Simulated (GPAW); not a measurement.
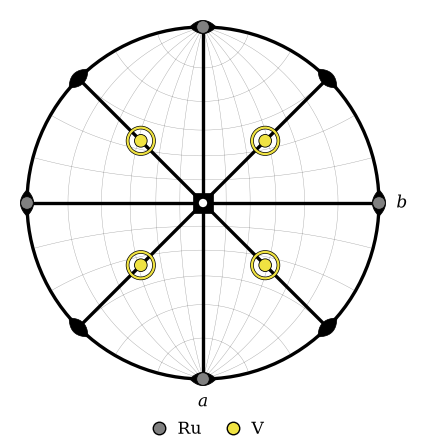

For VRu, an entry of the Crystallography Open Database, as set up for an electronic-structure calculation: directions from one ruthenium atom at (0, 0, 0) to its bonded neighbours, in stereographic projection down c (filled: above the plane of the page or in it, open: below). All values are computed from the atomic coordinates in the standard setting (tolerance 0.002 Å).

Neighbours are counted up to 2.98 Å for Ru, 2.92 Å for V. The symmetry elements of the site are drawn in: heavy lines are mirror planes (a heavy rim: a mirror in the plane of the page); lens, triangle, square and hexagon are 2-, 3-, 4- and 6-fold axes, a lens in an open square is −4, a triangle in an open hexagon −6; thin dashed diameters join the ends of axes that lie in the page; a small open circle marks inversion.

```cif
data_structure
_symmetry_space_group_name_H-M 'P 1'
_symmetry_Int_Tables_number 1
_cell_length_a 2.9440
_cell_length_b 2.9440
_cell_length_c 3.1260
_cell_angle_alpha 90.000
_cell_angle_beta 90.000
_cell_angle_gamma 90.000
_cell_volume 27.09
loop_
_atom_site_label
_atom_site_type_symbol
_atom_site_fract_x
_atom_site_fract_y
_atom_site_fract_z
_atom_site_occupancy
Ru1 Ru 0.00000 0.00000 0.00000 1
V1 V 0.50000 0.50000 0.50000 1
```

### How many neighbours are there, and at what angles?

12: 8 V at 2.60 Å, 4 Ru at 2.94 Å. Angles between bonds: 56° (16×), 69° (8×), 74° (4×), 90° (4×), 106° (4×), 111° (8×), 124° (16×), 180° (6×).

### What is the site's symmetry in the crystal?

Point group 4/mmm (D4h), order 16: one fourfold axis, four twofold axes, five mirror planes, an inversion centre. In P4/mmm (No. 123) this is Wyckoff position 1a.

Timing: a run of the PBE single point behind this (2 atoms in its input) took 2.3 min on one thread of Arm Neoverse V1. The host was shared, so the time is rough.
